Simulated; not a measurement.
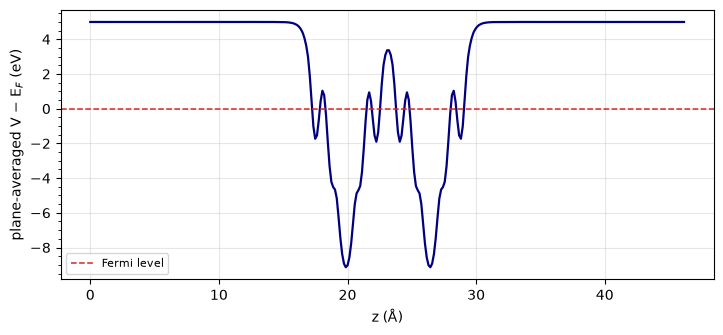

HfTe2 (slab). Plane average of the electrostatic potential (local pseudopotential plus Hartree) felt by an electron across the slab.

All numbers below come from DFT LDA, scalar-relativistic, plane waves, PAW.

```xyz
6
Lattice="3.8347 0.0000 0.0000 -1.9174 3.3210 0.0000 0.0000 0.0000 46.3049" Properties=species:S:1:pos:R:3 pbc="T T T"
Te    1.9174    1.1070   18.1029
Hf    0.0000    0.0000   19.8805
Te    0.0000    2.2140   21.6517
Te    1.9174    1.1070   24.6532
Hf    0.0000    0.0000   26.4243
Te    0.0000    2.2140   28.2020
```

### What is the work function?

The potential is flat in the vacuum, 4.99 eV above the Fermi level; this is the work function, the same on both faces.

### How thick is the slab, and how wide the vacuum?

The outermost nuclei are 10.1 Å apart, in 6 atomic planes; the rest of the cell's height, 36.2 Å, is vacuum.

Timing: the LDA cell relaxation behind this (6 atoms in its input) took 4.3 min of wall time on 2 threads of Arm Neoverse V1, with a peak memory of 1.2 GiB. The host was shared, and the program was a development build.
